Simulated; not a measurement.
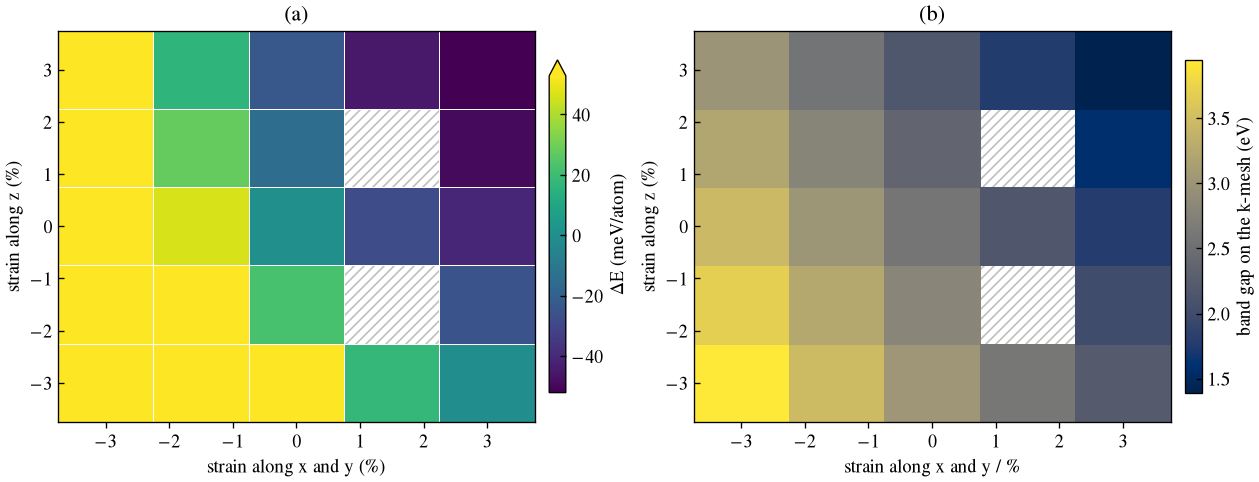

CaSnO₃ (Pm-3m, No. 221; 5 atoms in the cell). 
- The cell is strained homogeneously, by one strain along x and y and another along z, with fractional coordinates fixed (x, y and z along the cube axes).
- Coordinates scanned: (1) strain along x and y; (2) strain along z.
- The grid has 5 × 5 points. At 2 points there is no value.
- Points are written as (first, second).
- All energies are given in meV/atom relative to the unstrained cell.
- The reference cell is the one listed in the database, not relaxed at this level.
- Theory: DFT PBE, scalar-relativistic, plane waves, PAW. Settings: cutoff 420 eV, k-mesh 6×6×6, gaussian smearing 0.05 eV, no spin polarisation.

Panel (a) is the energy; panel (b) is the computed band gap on the k-mesh, in eV.

Drawn: one coloured cell a grid point, one colour for all values above the top of the scale, hatched blanks where no value was computed.

### How does the band gap on the k-mesh vary over the map, and what is it at the lowest grid point?

It runs from 1.39 eV at (3.0 %, 3.0 %) to 3.95 eV at (−3.0 %, −3.0 %). At the lowest grid point, (3.0 %, 3.0 %), it is 1.39 eV. That point lies on the edge of the scan.
